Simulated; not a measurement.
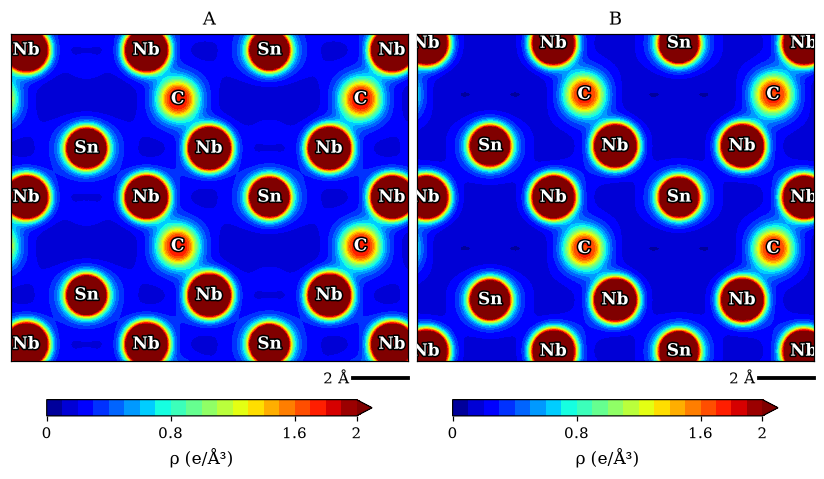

Nb₂SnC. The valence pseudo-density of two cells that differ in size and shape, on the (110) plane of each (indices in the axes of the calculation cell), at one length scale and on one colour scale: B has 16.0 Å³ an atom and A 14.1.

Level of theory: DFT PBEsol, scalar-relativistic, plane waves, PAW.

In a PAW calculation such maps are meaningful between the atoms, not at the nuclei.

**What changes from the larger cell to the smaller?**

From the larger cell to the smaller, Nb–Nb goes from 2.95 to 2.93 Å; Nb–Sn goes from 3.00 to 2.85 Å, and the density at its midpoint from 0.24 to 0.3 e/Å³; Nb–C goes from 2.20 to 2.14 Å, and the density at its midpoint from 0.61 to 0.69 e/Å³; the pressure goes from −4.8 to 21 GPa.

Timing: of two timed runs behind this (PBEsol fixed-volume relaxation), the shorter took 30 s of wall time and the longer 40 s, on 2 threads of Intel Xeon Platinum 8488C (Sapphire Rapids). Shared hosts; development build.
